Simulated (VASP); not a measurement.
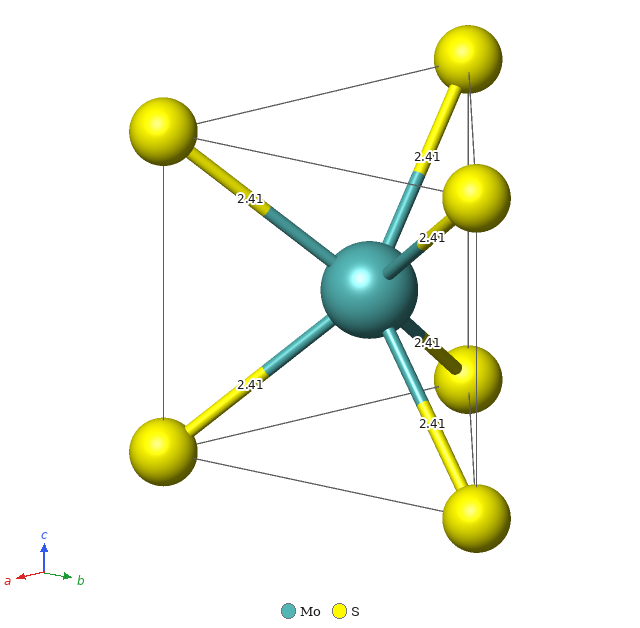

The MoS6 unit about Mo in MoS₂. Source: a cell listed in the Materials Project, as set up for an electronic-structure calculation.

MoS2, space group P-6m2 (No. 187), a = 3.184 Å, b = 3.184 Å, c = 17.335 Å, α = 90.00°, β = 90.00°, γ = 120.00°

```csv
site,Wyckoff,x,y,z
Mo,1a,0.0000,0.0000,0.0000
S,2h,0.3333,0.6667,0.9105
```

Compute the usual distortion measures of this polyhedron.

It is closest to the trigonal prism.

```tsv
measure	value
mean bond length	2.405 Å
bond-length distortion index (Baur)	0.000
effective coordination number (Hoppe)	6.00
shape measure against the trigonal prism	0.02
shape measure against the octahedron	16.69
centre off the ligands' centroid by	0.00 Å
polyhedral volume	13.62 Å³
```

The PBE single point behind this (3 atoms in its input) took 76 s (wall time) on one MPI rank of AMD EPYC 9R45 (Zen 5). Command: `mpirun -np 1 vasp_std > vasp.out`. The host was shared with other jobs.
